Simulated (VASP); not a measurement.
**BN: geometry relaxation (part 2 of 2)**

BN (slab, 6 atoms in the cell); Kohn-Sham DFT of a periodic cell, PBE with D3(BJ), VASP PAW PBE potentials, recommended, no spin polarisation (VASP 6.6.1); cutoff 600 eV, 15×15×1 k-mesh, Gaussian smearing of 0.03 eV. The structure derives from an entry of the Crystallography Open Database.

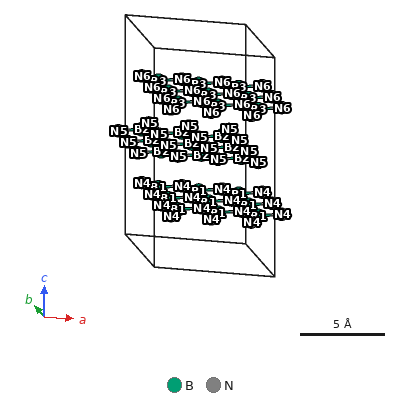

*The geometry at step 2 of the log (ball-and-stick view of the 3 × 3 repeat of the cell, with the vacuum cut short, seen slightly off an axis; bonded neighbours outside the cell are drawn too; atoms are numbered from 1 in the order of the input).*

**Parts of OUTCAR, continued**
```
  energy  without entropy=      -53.4628838809  energy(sigma->0) =      -53.46288388

--------------------------------------- Ionic step        2  -------------------------------------------

 number of electron      24.0000000 magnetization

------------------------ aborting loop because EDIFF is reached ----------------------------------------

 Edisp (eV)   -0.69454

 E8    (eV) :    -0.2106

  FORCE on cell =-STRESS in cart. coord.  units (eV):
  Direction    XX          YY          ZZ          XY          YZ          ZX
  --------------------------------------------------------------------------------------
  -------------------------------------------------------------------------------------
  Total      -2.49364    -2.49364    -0.04783     0.00000    -0.00000     0.00000
  in kB     -29.37562   -29.37562    -0.56349     0.00000    -0.00000     0.00000
  external pressure =      -19.77 kB  Pullay stress =        0.00 kB

 VOLUME and BASIS-vectors are now :
 -----------------------------------------------------------------------------
  energy-cutoff  :      600.00
  volume of cell :      136.01
      direct lattice vectors                 reciprocal lattice vectors
     2.524822262  0.000000000  0.000000000     0.396067484  0.228669669  0.000000000
    -1.262411131  2.186560214  0.000000000     0.000000000  0.457339338  0.000000000
     0.000000000  0.000000000 24.635700000     0.000000000  0.000000000  0.040591499

 POSITION                                       TOTAL-FORCE (eV/Angst)
 -----------------------------------------------------------------------------------
      1.26241      0.72885      9.00102         0.000000      0.000000     -0.011770
     -0.00000      1.45771     12.31785         0.000000     -0.000000      0.000000
      1.26241      0.72885     15.63468         0.000000      0.000000      0.011770
     -0.00000      1.45771      8.99870         0.000000     -0.000000      0.004878
      1.26241      0.72885     12.31785        -0.000000     -0.000000      0.000000
     -0.00000      1.45771     15.63700        -0.000000     -0.000000     -0.004878
 -----------------------------------------------------------------------------------
    total drift:                                0.000009     -0.000005     -0.000000

  FREE ENERGIE OF THE ION-ELECTRON SYSTEM (eV)
  ---------------------------------------------------
  free  energy   TOTEN  =       -53.4501417451 eV

  energy  without entropy=      -53.4501417451  energy(sigma->0) =      -53.45014175

--------------------------------------- Ionic step        3  -------------------------------------------

 number of electron      23.9999998 magnetization

------------------------ aborting loop because EDIFF is reached ----------------------------------------

 Edisp (eV)   -0.70434

 E8    (eV) :    -0.2135

  FORCE on cell =-STRESS in cart. coord.  units (eV):
  Direction    XX          YY          ZZ          XY          YZ          ZX
  --------------------------------------------------------------------------------------
  -------------------------------------------------------------------------------------
  Total      -0.00946    -0.00946    -0.05350     0.00000     0.00000    -0.00000
  in kB      -0.11295    -0.11295    -0.63902     0.00000     0.00000    -0.00000
  external pressure =       -0.29 kB  Pullay stress =        0.00 kB

 VOLUME and BASIS-vectors are now :
 -----------------------------------------------------------------------------
  energy-cutoff  :      600.00
  volume of cell :      134.13
      direct lattice vectors                 reciprocal lattice vectors
     2.507331375  0.000000000  0.000000000     0.398830410  0.230264845  0.000000000
    -1.253665687  2.171412662  0.000000000     0.000000000  0.460529690  0.000000000
     0.000000000  0.000000000 24.635700000     0.000000000  0.000000000  0.040591499

 POSITION                                       TOTAL-FORCE (eV/Angst)
 -----------------------------------------------------------------------------------
      1.25367      0.72380      9.00035         0.000000      0.000000      0.009902
     -0.00000      1.44761     12.31785         0.000000      0.000000      0.000000
      1.25367      0.72380     15.63535         0.000000      0.000000     -0.009902
     -0.00000      1.44761      8.99955        -0.000000      0.000000     -0.016170
      1.25367      0.72380     12.31785         0.000000      0.000000      0.000000
     -0.00000      1.44761     15.63615        -0.000000     -0.000000      0.016170
 -----------------------------------------------------------------------------------
    total drift:                                0.000008     -0.000005      0.000000

  FREE ENERGIE OF THE ION-ELECTRON SYSTEM (eV)
  ---------------------------------------------------
  free  energy   TOTEN  =       -53.4676671782 eV

  energy  without entropy=      -53.4676671782  energy(sigma->0) =      -53.46766718

--------------------------------------- Ionic step        4  -------------------------------------------

 number of electron      23.9999998 magnetization

------------------------ aborting loop because EDIFF is reached ----------------------------------------

 Edisp (eV)   -0.70445

 E8    (eV) :    -0.2136

  FORCE on cell =-STRESS in cart. coord.  units (eV):
  Direction    XX          YY          ZZ          XY          YZ          ZX
  --------------------------------------------------------------------------------------
  -------------------------------------------------------------------------------------
  Total       0.01075     0.01075    -0.04989     0.00000     0.00000     0.00000
  in kB       0.12848     0.12848    -0.59602     0.00000     0.00000     0.00000
  external pressure =       -0.11 kB  Pullay stress =        0.00 kB

 VOLUME and BASIS-vectors are now :
 -----------------------------------------------------------------------------
  energy-cutoff  :      600.00
  volume of cell :      134.11
      direct lattice vectors                 reciprocal lattice vectors
     2.507149547  0.000000000  0.000000000     0.398859335  0.230281545  0.000000000
    -1.253574774  2.171255194  0.000000000     0.000000000  0.460563089  0.000000000
     0.000000000  0.000000000 24.635700000     0.000000000  0.000000000  0.040591499

 POSITION                                       TOTAL-FORCE (eV/Angst)
 -----------------------------------------------------------------------------------
      1.25357      0.72375      9.00034        -0.000000      0.000000      0.010105
     -0.00000      1.44750     12.31785         0.000000     -0.000000      0.000000
      1.25357      0.72375     15.63536        -0.000000     -0.000000     -0.010105
     -0.00000      1.44750      8.99956        -0.000000     -0.000000     -0.016387
      1.25357      0.72375     12.31785         0.000000     -0.000000      0.000000
     -0.00000      1.44750     15.63614        -0.000000     -0.000000      0.016387
 -----------------------------------------------------------------------------------
    total drift:                                0.000008     -0.000005      0.000000

  FREE ENERGIE OF THE ION-ELECTRON SYSTEM (eV)
  ---------------------------------------------------
  free  energy   TOTEN  =       -53.4676681458 eV

  energy  without entropy=      -53.4676681458  energy(sigma->0) =      -53.46766815

--------------------------------------- Ionic step        5  -------------------------------------------

 number of electron      23.9999998 magnetization

 Free energy of the ion-electron system (eV)
  ---------------------------------------------------
  ext. energy  EPLUGINS =         0.00000000
  ---------------------------------------------------
  free energy    TOTEN  =       -52.76323600 eV

  energy without entropy =      -52.76323600  energy(sigma->0) =      -52.76323600

 E-fermi :  -2.4283     XC(G=0):  -4.4542     alpha+bet : -4.4265

 val. band max:       -2.5625042043   @ k =   0.3333   0.3333   0.0000
 cond. band min:       1.8275639872   @ k =   0.4667   0.0667   0.0000
 fundamental gap:      4.3900681915
 Fermi energy:        -2.4283350257

 k-point     1 :       0.0000    0.0000    0.0000
  band No.  band energies     occupation
      1     -20.3199      2.00000
      2     -20.2042      2.00000
      3     -20.1089      2.00000
      4      -8.5143      2.00000
      5      -7.8044      2.00000
      6      -7.0185      2.00000
      7      -3.9183      2.00000
      8      -3.9183      2.00000
      9      -3.8931      2.00000
     10      -3.8931      2.00000
     11      -3.8861      2.00000
     12      -3.8861      2.00000
     13       2.3093      0.00000
     14       2.5843      0.00000
     15       3.3405      0.00000
     16       4.1030      0.00000

 k-point     2 :       0.0667    0.0000    0.0000
  band No.  band energies     occupation
      1     -20.2335      2.00000
      2     -20.1188      2.00000
      3     -20.0245      2.00000
      4      -8.3964      2.00000
      5      -7.6903      2.00000
      6      -6.9091      2.00000
      7      -4.2808      2.00000
      8      -4.2559      2.00000
      9      -4.2513      2.00000
     10      -4.0875      2.00000
     11      -4.0614      2.00000
     12      -4.0536      2.00000
     13       2.4593      0.00000
     14       2.7254      0.00000
     15       3.4846      0.00000
     16       4.2397      0.00000

 k-point     3 :       0.1333    0.0000    0.0000
  band No.  band energies     occupation
      1     -19.9768      2.00000
      2     -19.8653      2.00000
      3     -19.7741      2.00000
      4      -8.0458      2.00000
      5      -7.3520      2.00000
      6      -6.5860      2.00000
      7      -5.2487      2.00000
      8      -5.2212      2.00000
      9      -5.2199      2.00000
     10      -4.5287      2.00000
     11      -4.5004      2.00000
     12      -4.4907      2.00000
     13       2.8892      0.00000
     14       3.1382      0.00000
     15       3.9090      0.00000
     16       4.6207      0.00000

 k-point     4 :       0.2000    0.0000    0.0000
  band No.  band energies     occupation
      1     -19.5599      2.00000
      2     -19.4536      2.00000
      3     -19.3679      2.00000
      4      -7.4754      2.00000
      5      -6.8382      2.00000
      6      -6.5612      2.00000
      7      -6.5601      2.00000
      8      -6.5188      2.00000
      9      -6.0401      2.00000
     10      -5.1009      2.00000
     11      -5.0704      2.00000
     12      -5.0588      2.00000
     13       3.5695      0.00000
     14       3.7986      0.00000
     15       4.5950      0.00000
     16       5.1586      0.00000

 k-point     5 :       0.2667    0.0000    0.0000
  band No.  band energies     occupation
      1     -19.0037      2.00000
      2     -18.9055      2.00000
      3     -18.8279      2.00000
      4      -8.0518      2.00000
      5      -8.0185      2.00000
      6      -7.9977      2.00000
      7      -6.6860      2.00000
      8      -6.0371      2.00000
      9      -5.6749      2.00000
     10      -5.6427      2.00000
     11      -5.6294      2.00000
     12      -5.3469      2.00000
     13       4.4718      0.00000
     14       4.6163      0.00000
     15       5.2824      0.00000
     16       5.6897      0.00000

 [... the levels of 18 k-points are left out ...]

 k-point    24 :       0.4000    0.2000    0.0000
  band No.  band energies     occupation
      1     -16.8287      2.00000
      2     -16.7953      2.00000
      3     -16.7835      2.00000
      4     -11.0191      2.00000
      5     -10.9765      2.00000
      6     -10.9535      2.00000
      7      -8.5101      2.00000
      8      -8.4714      2.00000
      9      -8.4515      2.00000
     10      -3.2771      2.00000
     11      -2.9662      2.00000
     12      -2.7371      2.00000
     13       2.0232      0.00000
     14       2.2362      0.00000
     15       2.5910      0.00000
     16       9.3224      0.00000

 [... further k-points ...]

------------------------ aborting loop because EDIFF is reached ----------------------------------------

 Edisp (eV)   -0.70445

 E8    (eV) :    -0.2136

  FORCE on cell =-STRESS in cart. coord.  units (eV):
  Direction    XX          YY          ZZ          XY          YZ          ZX
  --------------------------------------------------------------------------------------
  -------------------------------------------------------------------------------------
  Total       0.01921     0.01921    -0.05424     0.00000     0.00000     0.00000
  in kB       0.22953     0.22953    -0.64797     0.00000     0.00000     0.00000
  external pressure =       -0.06 kB  Pullay stress =        0.00 kB

 VOLUME and BASIS-vectors are now :
 -----------------------------------------------------------------------------
  energy-cutoff  :      600.00
  volume of cell :      134.11
      direct lattice vectors                 reciprocal lattice vectors
     2.507129328  0.000000000  0.000000000     0.398862551  0.230283402  0.000000000
    -1.253564664  2.171237684  0.000000000     0.000000000  0.460566804  0.000000000
     0.000000000  0.000000000 24.635700000     0.000000000  0.000000000  0.040591499

 POSITION                                       TOTAL-FORCE (eV/Angst)
 -----------------------------------------------------------------------------------
      1.25356      0.72375      9.00076         0.000000     -0.000000     -0.005142
     -0.00000      1.44749     12.31785        -0.000000      0.000000      0.000000
      1.25356      0.72375     15.63494         0.000000     -0.000000      0.005142
     -0.00000      1.44749      8.99889         0.000000     -0.000000     -0.002194
      1.25356      0.72375     12.31785        -0.000000      0.000000      0.000000
     -0.00000      1.44749     15.63681         0.000000     -0.000000      0.002194
 -----------------------------------------------------------------------------------
    total drift:                                0.000008     -0.000005      0.000000

  FREE ENERGIE OF THE ION-ELECTRON SYSTEM (eV)
  ---------------------------------------------------
  free  energy   TOTEN  =       -53.4676814465 eV

  energy  without entropy=      -53.4676814465  energy(sigma->0) =      -53.46768145

 reached required accuracy - stopping structural energy minimisation
```

**CONTCAR**
```
BN
   1.00000000000000
     2.5071293278662501    0.0000000000000000    0.0000000000000000
    -1.2535646639331250    2.1712376837040273    0.0000000000000000
     0.0000000000000000    0.0000000000000000   24.6356999999999999
  B               N
     3     3
Direct
     0.6666666699999979    0.3333333300000021    0.3653541483010501
     0.3333333300000021    0.6666666699999979    0.5000000000000000
     0.6666666699999979    0.3333333300000021    0.6346458516989499
     0.3333333300000021    0.6666666699999979    0.3652783435944567
     0.6666666699999979    0.3333333300000021    0.5000000000000000
     0.3333333300000021    0.6666666699999979    0.6347216564055432

  0.00000000E+00  0.00000000E+00  0.00000000E+00
  0.00000000E+00  0.00000000E+00  0.00000000E+00
  0.00000000E+00  0.00000000E+00  0.00000000E+00
  0.00000000E+00  0.00000000E+00  0.00000000E+00
  0.00000000E+00  0.00000000E+00  0.00000000E+00
  0.00000000E+00  0.00000000E+00  0.00000000E+00
```

**Trajectory as extended XYZ (Å, eV, eV/Å), 5 frames, from step=0 to step=4**
```
6
Lattice="2.4982 0.0000 0.0000 -1.2491 2.1635 0.0000 0.0000 0.0000 24.6357" Properties=species:S:1:pos:R:3:forces:R:3 step=0 energy=-53.46288
B     1.2491    0.7212    9.0000    0.0000   0.0000   0.0211
B     0.0000    1.4424   12.3178    0.0000   0.0000   0.0000
B     1.2491    0.7212   15.6357    0.0000   0.0000  -0.0211
N     0.0000    1.4424    9.0000    0.0000   0.0000  -0.0270
N     1.2491    0.7212   12.3178    0.0000   0.0000   0.0000
N     0.0000    1.4424   15.6357    0.0000   0.0000   0.0270
6
Lattice="2.5248 0.0000 0.0000 -1.2624 2.1866 0.0000 0.0000 0.0000 24.6357" Properties=species:S:1:pos:R:3:forces:R:3 step=1 energy=-53.45014
B     1.2624    0.7289    9.0010    0.0000   0.0000  -0.0118
B     0.0000    1.4577   12.3178    0.0000   0.0000   0.0000
B     1.2624    0.7289   15.6347    0.0000   0.0000   0.0118
N     0.0000    1.4577    8.9987    0.0000   0.0000   0.0049
N     1.2624    0.7289   12.3178    0.0000   0.0000   0.0000
N     0.0000    1.4577   15.6370    0.0000   0.0000  -0.0049
6
Lattice="2.5073 0.0000 0.0000 -1.2537 2.1714 0.0000 0.0000 0.0000 24.6357" Properties=species:S:1:pos:R:3:forces:R:3 step=2 energy=-53.46767
B     1.2537    0.7238    9.0003    0.0000   0.0000   0.0099
B     0.0000    1.4476   12.3178    0.0000   0.0000   0.0000
B     1.2537    0.7238   15.6354    0.0000   0.0000  -0.0099
N     0.0000    1.4476    8.9996    0.0000   0.0000  -0.0162
N     1.2537    0.7238   12.3178    0.0000   0.0000   0.0000
N     0.0000    1.4476   15.6361    0.0000   0.0000   0.0162
6
Lattice="2.5071 0.0000 0.0000 -1.2536 2.1713 0.0000 0.0000 0.0000 24.6357" Properties=species:S:1:pos:R:3:forces:R:3 step=3 energy=-53.46767
B     1.2536    0.7238    9.0003    0.0000   0.0000   0.0101
B     0.0000    1.4475   12.3178    0.0000   0.0000   0.0000
B     1.2536    0.7238   15.6354    0.0000   0.0000  -0.0101
N     0.0000    1.4475    8.9996    0.0000   0.0000  -0.0164
N     1.2536    0.7238   12.3178    0.0000   0.0000   0.0000
N     0.0000    1.4475   15.6361    0.0000   0.0000   0.0164
6
Lattice="2.5071 0.0000 0.0000 -1.2536 2.1712 0.0000 0.0000 0.0000 24.6357" Properties=species:S:1:pos:R:3:forces:R:3 step=4 energy=-53.46768
B     1.2536    0.7237    9.0008    0.0000   0.0000  -0.0051
B     0.0000    1.4475   12.3178    0.0000   0.0000   0.0000
B     1.2536    0.7237   15.6349    0.0000   0.0000   0.0051
N     0.0000    1.4475    8.9989    0.0000   0.0000  -0.0022
N     1.2536    0.7237   12.3178    0.0000   0.0000   0.0000
N     0.0000    1.4475   15.6368    0.0000   0.0000   0.0022
```

This output came from the following input.

**INCAR**
```
ALGO = Normal
EDIFF = 1E-6
EDIFFG = -0.01
ENCUT = 600
GGA = PE
IBRION = 2
ISIF = 3
ISMEAR = 0
IVDW = 12
KPAR = 4
LASPH = T
LATTICE_CONSTRAINTS = .TRUE. .TRUE. .FALSE.
LCHARG = F
LREAL = F
LWAVE = F
NELM = 80
NSW = 90
PREC = Accurate
SIGMA = 0.03
```

**KPOINTS**
```
k-points
0
Gamma
  15 15 1
```

**POSCAR**
```
BN
1.0
    2.4982400000      0.0000000000      0.0000000000
   -1.2491200000      2.1635393000      0.0000000000
    0.0000000000      0.0000000000     24.6357000000
B N
3 3
Direct
    0.6666666700      0.3333333300      0.3653234900
    0.3333333300      0.6666666700      0.5000000000
    0.6666666700      0.3333333300      0.6346765100
    0.3333333300      0.6666666700      0.3653234900
    0.6666666700      0.3333333300      0.5000000000
    0.3333333300      0.6666666700      0.6346765100
```

Launch command:
```bash
cat potpaw_PBE.64/B/POTCAR potpaw_PBE.64/N/POTCAR > POTCAR
mpirun -np 4 vasp_std > vasp.out
```

**Results in brief**

```tsv
quantity	value
outcome	converged
electrons treated	24
free energy	−53.4677 eV
dispersion energy	−0.7045 eV
Fermi energy	−2.428 eV
gap on the k-point mesh	4.39 eV
final volume	134.11 Å³
largest force (length of the vector) at the end	0.005 eV/Å
hardware	4 threads of Intel Xeon (Sapphire Rapids), 64 GiB of memory available, shared host
wall time	59 s (CPU time 3.9 min)
peak memory	0.31 GiB
```
